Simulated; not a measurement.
TiAl2 (12 atoms in the cell), run with an electronic-structure code.

```
crystal:
  lattice:
    - [3.8226545223, 0.0, 0.0]
    - [0.0, 12.1012931455, 0.0]
    - [0.0, 0.0, 3.9986059254]
  atoms:
    - { symbol: Ti, position: [0.5, 0.8433351452, 0.0] }
    - { symbol: Ti, position: [0.0, 0.6566648548, 0.0] }
    - { symbol: Ti, position: [0.0, 0.3433351452, 0.0] }
    - { symbol: Ti, position: [0.5, 0.1566648548, 0.0] }
    - { symbol: Al, position: [0.0, 0.0, 0.0] }
    - { symbol: Al, position: [0.5, 0.6725771232, 0.5] }
    - { symbol: Al, position: [0.0, 0.8274228768, 0.5] }
    - { symbol: Al, position: [0.5, 0.0, 0.5] }
    - { symbol: Al, position: [0.5, 0.5, 0.0] }
    - { symbol: Al, position: [0.0, 0.1725771232, 0.5] }
    - { symbol: Al, position: [0.5, 0.3274228768, 0.5] }
    - { symbol: Al, position: [0.0, 0.5, 0.5] }
basis:
  ecutwfc: 420
kpoints:
  mp_grid: { grid: [1, 1, 1] }
hamiltonian:
  xc: pbesol
scf:
  occupations: { method: gaussian, width: 0.1 }
  max_iter: 100
output:
  forces: true
  eigenvalues: true
  stress: true
```

Run as:
```bash
dft run input.yaml --threads 1 --pin off --max-ram 2560MiB --backend cpu --events-out ev --progress --plain --runs-dir out
```

Question: How does the iteration go?

Answer: It converged, after 8 iterations. The residual falls at every step. The input holds a fault (one k-point for a small cell). The SCF closed all the same, which doesn't make the results meaningful for the real system.

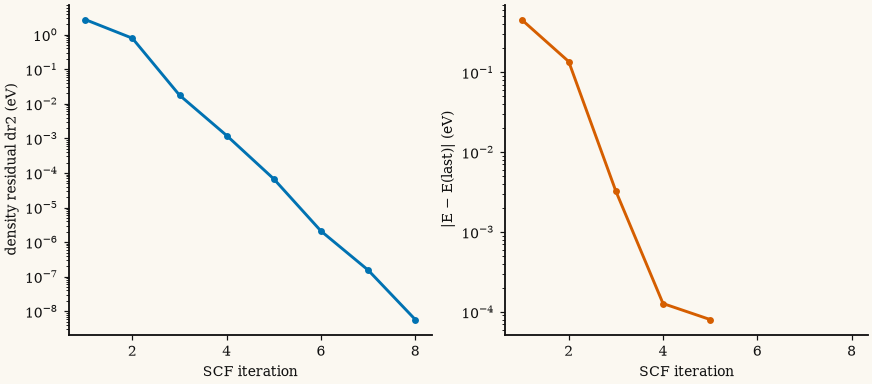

SCF iterations of a calculation: density residual dr2, distance of the Harris–Foulkes energy from its last value. Energy differences below 3 × 10⁻⁶ eV aren't drawn. The starting density is a sum of atomic densities corrected by a trained network.

The run behind this (12 atoms in its input) took 0.71 s of wall time on one thread of Intel Xeon 6975P-C (Granite Rapids), with a peak memory of 0.37 GiB. The host was shared, and the program was a development build.
